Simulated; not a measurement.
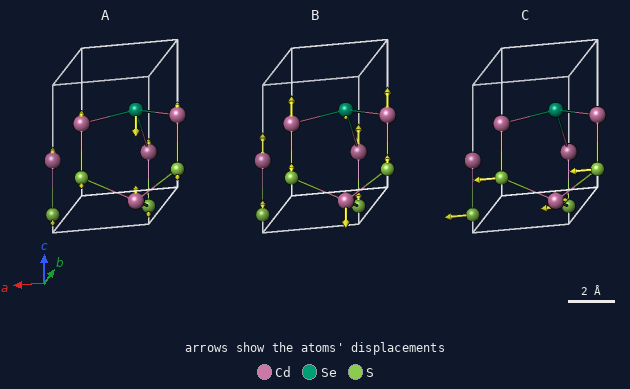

Three optical modes of solid Cd2SeS at the zone centre, in no order (one member of each degenerate set). The yellow arrows give the relative displacements of the atoms. The picture is a ball-and-stick view of the cell of the calculation, seen from a free direction.

Method: DFT PBE, scalar-relativistic, plane waves, PAW. Settings: plane-wave cutoff 420 eV; k-point mesh 6 × 6 × 4; occupations fixed; no spin polarisation.

Frequencies are those without the non-analytic (LO–TO) term.

Q: Rank the modes by frequency, softest first.

A: B (124 cm⁻¹), A (161 cm⁻¹), C (212 cm⁻¹). B, A₁: The Cd (1a) and S sublattices move against the Cd (1b) and Se sublattices, along c; the kinetic energy is shared as Cd 96 %, S 3 %, Se 1 %. A, A₁: The Se and S sublattices move against the Cd (1b) and Cd (1a) sublattices, along c; it stretches the Cd–Se bonds (2.69 Å); the kinetic energy is shared as Se 68 %, Cd 30 %, S 2 %. C, E: The Cd (1a) atoms stay at rest; the S sublattice moves against the Cd (1b) and Se sublattices, along a; it stretches the Cd–S bonds (2.60 Å); the kinetic energy is shared as S 81 %, Cd 18 %, Se 1 %.

Time and hardware: the PBE phonon run behind this took 7.5 min on one thread of Intel Xeon 6975P-C (Granite Rapids), with a peak memory of 1.8 GiB. Launch command: `dft run input.yaml --threads 1 --pin off --max-ram 2560MiB --backend cpu --events-out ev --progress --plain --runs-dir out`. The host was shared, and the program was a development build.
